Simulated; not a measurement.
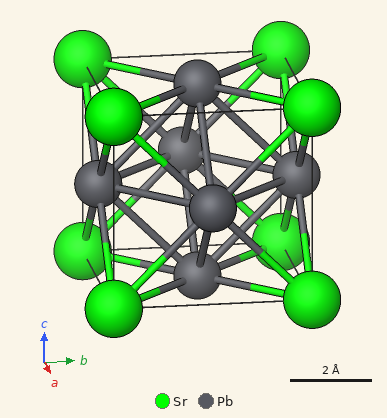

This ball-and-stick model is shown from a general direction. The conventional unit cell is drawn as a box.

SrPb3, space group Pm-3m (No. 221), a = 5.00 Å, b = 5.00 Å, c = 5.00 Å, α = 90.00°, β = 90.00°, γ = 90.00°.

The calculation used DFT PBE, scalar-relativistic, plane waves, PAW, with a cutoff energy of 420 eV, an 8×8×8 sampling of the Brillouin zone, Gaussian smearing of 0.1 eV, no spin polarisation.

What is the band gap, if any?

No gap: in this calculation bands cross the Fermi level.

What is the computed pressure?

The computed pressure is 1.1 GPa (compressed: it would expand).

The structure was taken from a structure listed in the Materials Project. Earlier steps of the study may have refined or changed the cell and positions. An electronic-structure calculation with the program was run on it.

Run time: the PBE single point behind this (4 atoms in its input) took 23 s of wall time on one thread of Arm Neoverse N1. The host was shared with other jobs. The program was a development build.
